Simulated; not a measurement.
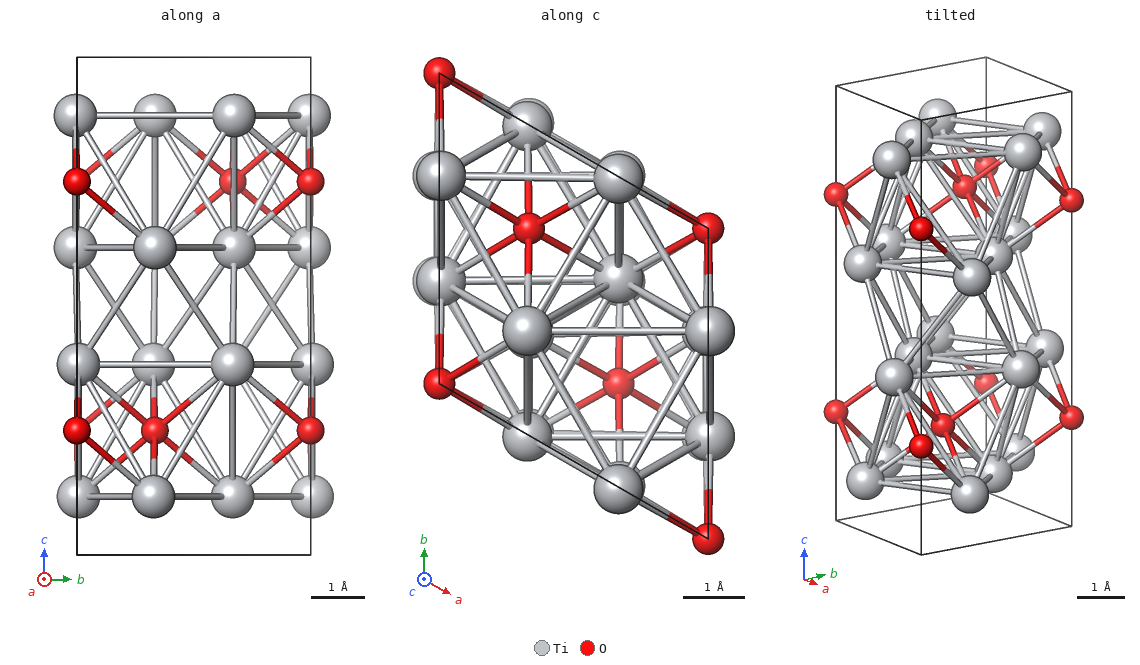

Crystal structure, ball-and-stick style, seen along the a axis, along the c axis and slightly off an axis. Thin lines show the conventional unit cell, with boundary atoms drawn in all their periodic places. Cell: a = 5.133 Å, b = 5.133 Å, c = 9.470 Å, α = 90.00°, β = 90.00°, γ = 120.00°.

Explain the picture.

- The structure is one of Ti3O.
- It belongs to space group P-31c (No. 163) and has a primitive hexagonal lattice.
- One cell contains 12 Ti, 4 O, 16 atoms in all.
- Counting atoms within bonding range gives coordination numbers of Ti 14 and O 6.

Its origin is a structure as deposited in the Crystallography Open Database. The final geometry of a relaxation with DFT r2SCAN, scalar-relativistic, plane waves, PAW is shown.

Run time: the r2SCAN cell relaxation behind this (16 atoms in its input) took 5.7 min of wall time on 4 threads of Arm Neoverse N1, with a peak memory of 2.3 GiB. The host was shared, so the time is rough. The program was a development build.
